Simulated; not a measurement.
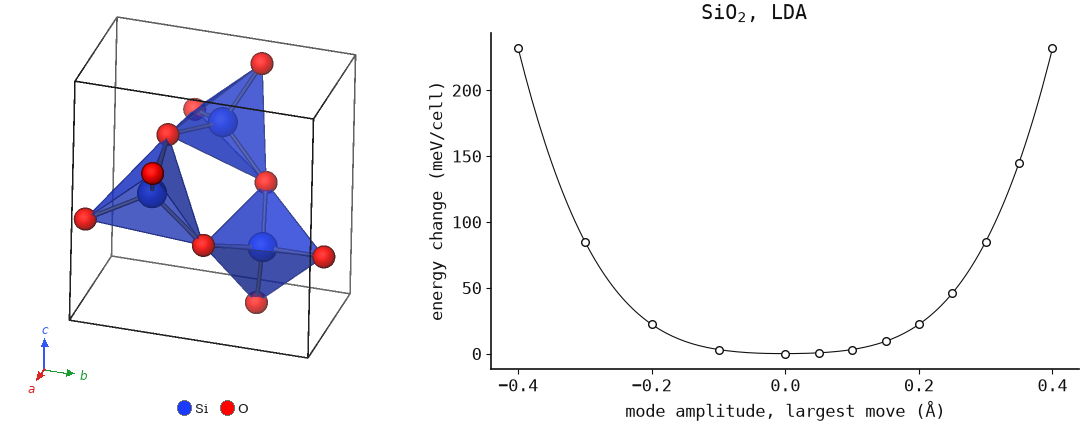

Plotted: energy change against mode amplitude for SiO₂, space group R32 (No. 155). The cell is drawn beside the plot.

The given structure:
```
CELL_PARAMETERS angstrom
3.96212 2.28753 2.60648
-3.96212 2.28753 2.60648
0.00000 -4.57506 2.60648
ATOMIC_POSITIONS crystal
Si 0.71536 0.28464 0.50000
Si 0.50000 0.71536 0.28464
Si 0.28464 0.50000 0.71536
O 0.30903 0.69097 0.50000
O 0.50000 0.30903 0.69097
O 0.69097 0.50000 0.30903
O 0.00000 0.33349 0.66651
O 0.66651 0.00000 0.33349
O 0.33349 0.66651 0.00000
```

Displacement pattern for amplitude 1 (x, y, z for each atom, in the order of the cell):
| atom | x | y | z |
| --- | --- | --- | --- |
| Si1 | 0.00 | −0.27 | −0.01 |
| Si2 | 0.23 | 0.13 | −0.01 |
| Si3 | −0.23 | 0.13 | −0.01 |
| O4 | 0.00 | 0.23 | −0.51 |
| O5 | −0.20 | −0.12 | −0.51 |
| O6 | 0.20 | −0.12 | −0.51 |
| O7 | −0.74 | −0.42 | 0.53 |
| O8 | 0.74 | −0.42 | 0.53 |
| O9 | 0.00 | 0.85 | 0.53 |

Computed with an electronic-structure code: a normal mode of the cell frozen into a crystal at growing amplitude, by plane-wave density functional theory with PAW datasets, free energies less that of the undisturbed cell; scalar-relativistic. Level: LDA, no spin polarisation.

wave cutoff 420 eV; k mesh 6×6×6; occupations Gaussian; smearing width 0.05 eV; k shift (0, 0, 0) (mesh steps); start relaxed.

The points at mode amplitude −0.3, −0.1, 0.2 and 0.4 follow from computed ones by symmetry.

Question: Is the given structure stable along this path?

Answer: Yes: the energy rises on both sides of the starting structure, which is therefore a minimum along this path.

Question: What does the calculation give for the phonon wavenumber?

Answer: 39.9 cm⁻¹.

Timing: 9 of the runs behind this (LDA single point; inputs of 9 atoms) took 7 to 9.2 s of wall time each (median 7.3 s), on 2 threads of Intel Xeon Platinum 8259CL (Skylake/Cascade Lake). Launch command: `dft run input.yaml --threads 2 --pin off --max-ram 5120MiB --backend cpu --events-out ev --progress --plain --runs-dir out`. The hosts were shared with other jobs. The program was a development build.
